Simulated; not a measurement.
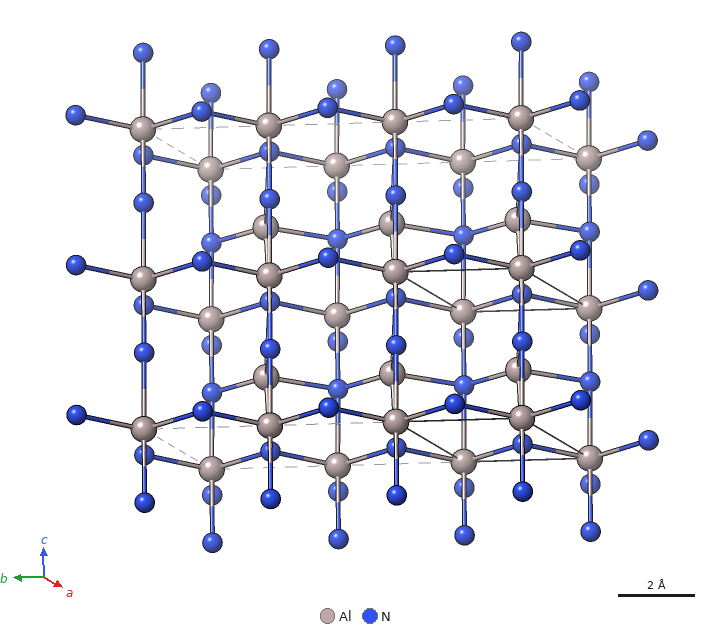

Crystal structure, ball-and-stick style, seen from a general direction. The drawing covers 1×3×2 cells, and the solid lines enclose one unit cell. Some atoms of the next cells are drawn as well.

AlN, a = 3.37 Å, b = 3.37 Å, c = 4.30 Å, α = 90.34°, β = 90.34°, γ = 119.29°.

Calculation details: DFT PBE, scalar-relativistic, plane waves, PAW; a kinetic-energy cutoff of 420 eV, k-points about 0.24 Å⁻¹ apart, Gaussian smearing of 0.02 eV, no spin polarisation.

Predict the gap.

Answer. A semiconductor at this level, with a gap of 2.68 eV on the k-mesh (the true edges may lie between mesh points, so the gap can be somewhat smaller).

What is the computed pressure?

Answer. The computed pressure is -6.8 GPa (stretched: it would shrink). The stress isn't hydrostatic: its largest component is 13.4 GPa in size.

The structure comes from a structure listed in the Materials Project. The cell was then strained or its atoms displaced on purpose. A calculation with the program used it as input.

At this level of theory the cell isn't at rest (stretched, at -7 GPa and force components up to 2.5 eV/Å), so its distances can differ from those at equilibrium, the more so the softer the solid.

The PBE single point behind this (4 atoms in its input) took 3.3 s of wall time on one thread (processor not recorded). Command: `dft run input.yaml --threads 1 --pin off --max-ram 1331MiB --backend cpu --events-out ev --progress --plain --runs-dir out`. The program was a development build.
